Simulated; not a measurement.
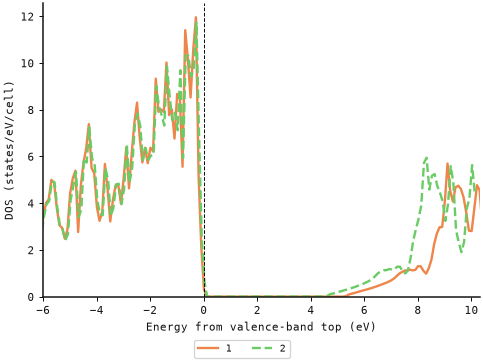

Total densities of states of Al₂O₃, space group C2/c (No. 15), 10 atoms in the primitive cell (a = 5.28 Å, b = 5.28 Å, c = 5.15 Å, α = 110.92°, β = 110.92°, γ = 65.83°), by two methods on the same cell. Each is counted from its own valence-band top.

> Which curve is which? The methods: PBEsol, r2SCAN.

1 is r2SCAN; 2 is PBEsol. r2SCAN gives a gap of 5.25 eV and PBEsol gives a gap of 4.48 eV.

Settings. r2SCAN: built-in PAW, no spin polarisation, no spin-orbit coupling, 6×6×6 k mesh in the self-consistent step, 500 eV cutoff, Fermi-Dirac smearing of 0.05 eV. PBEsol: built-in PAW, no spin polarisation, no spin-orbit coupling, 6×6×6 k mesh in the self-consistent step, 420 eV cutoff, Fermi-Dirac smearing of 0.05 eV.

Gaps are the smallest over all k points computed. The cell is at −3 GPa in PBEsol and −5 GPa in r2SCAN. The PAW data sets were made with another functional. LDA, GGA and most meta-GGA functionals understate gaps. The usual form of Al2O3 is corundum.

Timing: of two timed runs behind this (inputs of 10 atoms), the shorter took 17 s of wall time and the longer 33 s, on 4 threads of Arm Neoverse V2. Launch command: `dft run input.yaml --threads 4 --pin off --max-ram 11264MiB --backend cpu --events-out ev --progress --plain --runs-dir out`. The hosts were shared, and the program was a development build.
